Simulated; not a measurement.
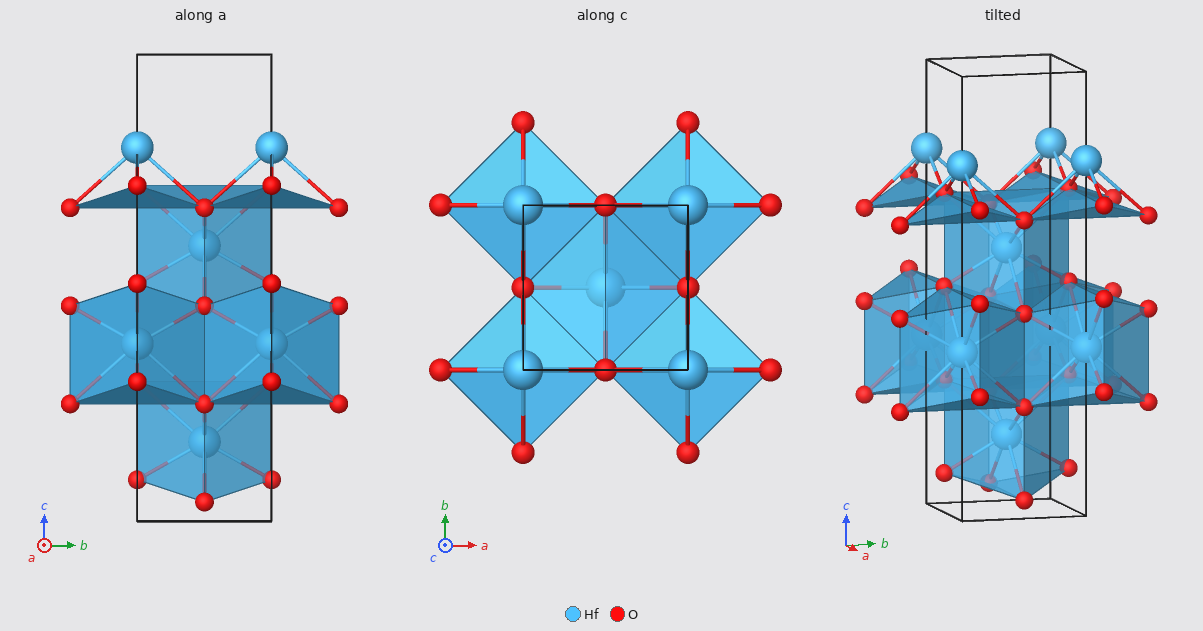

A polyhedral rendering, viewed along the a axis, along the c axis and slightly off an axis. The conventional unit cell is outlined; an atom on or near a face, edge or corner is repeated at each equivalent position. Some neighbours outside the box are added. Cell: a = 3.604 Å, b = 3.604 Å, c = 12.528 Å, α = 90.00°, β = 90.00°, γ = 90.00°.

What structure is drawn here?

- The solid is HfO₂.
- Space group: Pmm2 (No. 25). Lattice: primitive orthorhombic.
- One cell contains 4 Hf, 8 O, 12 atoms in all.
- With all contacts inside bonding distance counted, the coordination numbers are Hf 4 to 8 (mean 7.0) and O 2 to 4 (mean 3.5). Some metal-metal contacts may not be counted.
- The contacts within bonding distance build HfO2 layers parallel to (001).

The initial geometry was a structure listed in the Materials Project. The crystal was then opened or pressed together across a cut. It went into a calculation with the program.

At this level of theory the cell isn't at rest (stretched, at -5 GPa and forces up to 2.7 eV/Å), so its distances can differ from those at equilibrium, the more so the softer the solid.

The PBE single point behind this (12 atoms in its input) needed 27 s (wall time) on 2 threads of Arm Neoverse V2, with a peak memory of 0.63 GiB. Command: `dft run input.yaml --threads 2 --pin off --max-ram 5120MiB --backend cpu --events-out ev --progress --plain --runs-dir out`. The host was shared, and the program was a development build.
